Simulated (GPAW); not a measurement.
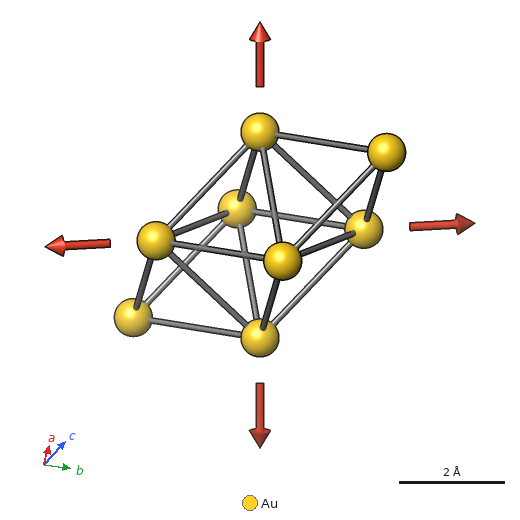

Au, face-centred cubic (Cu type), space group Fm-3m (No. 225). The run's cell of 1 atom is drawn unstrained, with atoms on its boundary repeated; the arrows mark the Cartesian directions x and y, along which it is stretched or compressed while the other dimension is held. The atoms keep their fractional positions. The cell is a structure as deposited in the Crystallography Open Database.

Alike in all runs: GPAW 26.7.0; functional PBEsol; potentials PAW data sets generated in the run's folder for this functional; cutoff 600 eV; k mesh 11 × 11 × 11 on the run's cell of 1 atom; occupations fermi-dirac, width 0.05 eV; no spin polarisation; no spin-orbit coupling. Stress is positive in compression, averaged over the directions named.

| strain (%) | ΔE (meV/atom) | stress along x/y (GPa) | stress across, z (GPa) |
| --- | --- | --- | --- |
| −4 | 120.8 | 26.32 | 22.89 |
| −2 | 39.1 | 14.13 | 12.80 |
| −1 | 14.7 | 9.16 | 8.43 |
| 0 | 0.0 | 4.67 | 4.67 |
| +1 | ? | ? | ? |
| +2 | -3.6 | -2.77 | -1.74 |
| +4 | 20.8 | -8.08 | -7.20 |

How stiff is the crystal along the strain, and what belongs in the row left out?

The slope at zero strain is -428 GPa per unit strain, so the clamped-ion biaxial stiffness at fixed height (C11 + C12 in these axes where the plane is isotropic) is about 430 GPa. The fit puts the stress at +1 % at 0.60 GPa. The run gave 0.70 GPa along, 1.30 GPa across and ΔE = -5.8 meV/atom.

At which strain does the stress along the strained direction vanish?

Near +1.2 %: the cell as given is compressed along it at this level of theory (4.7 GPa), so the energy is least there and not at zero.

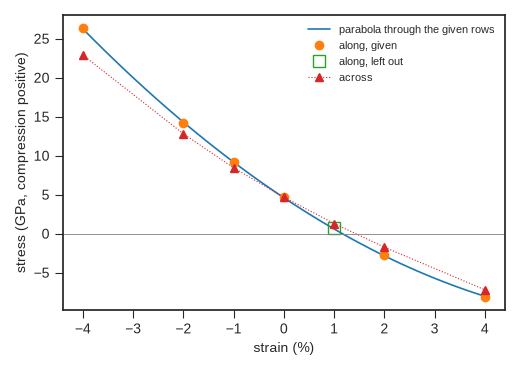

Stress against strain.

Caveat: the density grid can change from cell to cell, which puts small steps into energies and stress; the slope belongs to a cell under 5 GPa of compression, not to the crystal at rest; spin-orbit coupling is left out, which matters for Au, if less for volumes and forces than for levels.

Timing: 7 timed runs behind this (PBEsol single point) took 11 to 21 s of wall time each (median 20 s), on one thread of Arm Neoverse V2. The hosts were shared, so the times are rough.
